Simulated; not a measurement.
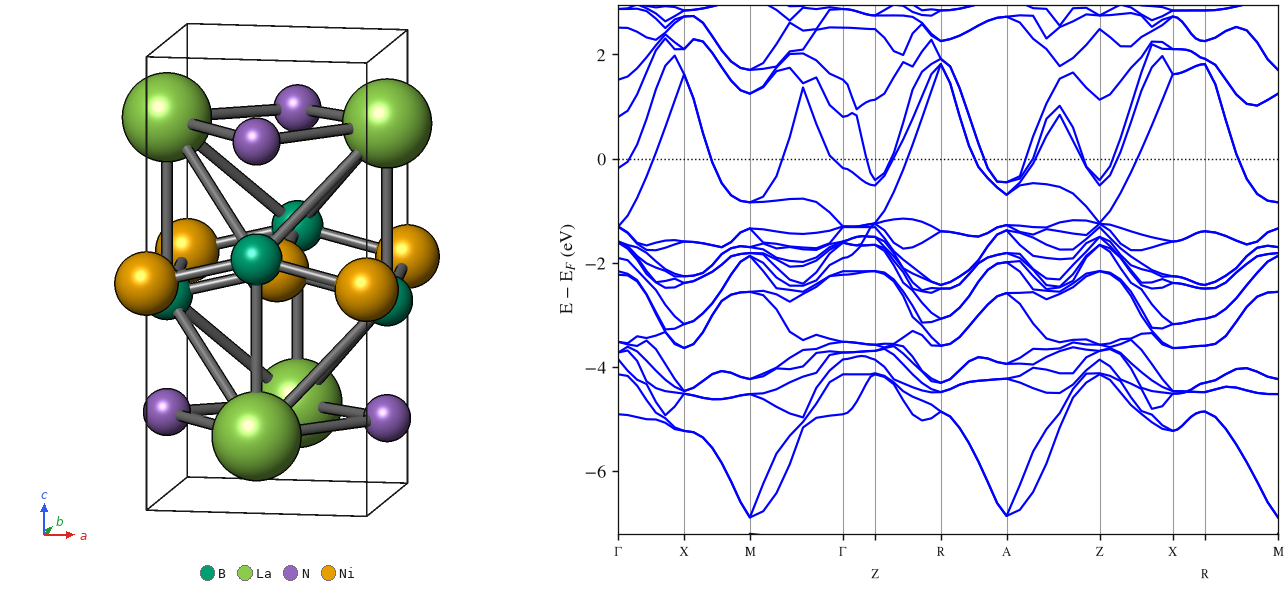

Band structure, beside the structure. Energies are counted from the Fermi level. The path runs straight from each named point to the next.

The material is LaNiBN, space group P4/nmm, 8 atoms in the cell, a database entry, rescaled; a = 3.75 Å, b = 3.75 Å, c = 7.69 Å, α = 90.00°, β = 90.00°, γ = 90.00°.

Level of theory: DFT with r2SCAN, PAW plane waves, no spin polarisation, 9×9×5 k mesh, 500 eV cutoff, Fermi-Dirac smearing of 0.1 eV.

**Is there a gap at the Fermi level?**

A metal: 4 bands cross the Fermi level along this path.

**On which lines of the path do bands cross the Fermi level?**

Bands cross the Fermi level on Γ–X, X–M, M–Γ, Γ–Z, Z–R, R–A, A–Z, Z–X and R–M, and not on X–R.

**Which levels at R lie nearest to the Fermi level?**

At R the nearest levels lie 1.40 eV below and 1.81 eV above the Fermi level.

The run has no spin polarisation, so a magnetic state may lie lower. The atoms aren't at rest in this cell (largest force 3.7 eV/Å), so the relaxed material can differ.

Run time: the run behind this (8 atoms in its input) took 2 min on one thread of Intel Xeon Platinum 8375C (Ice Lake), with a peak memory of 0.8 GiB. Command: `dft run input.yaml --threads 1 --pin off --max-ram 2560MiB --backend cpu --events-out ev --progress --plain --runs-dir out`. The host was shared, and the program was a development build.
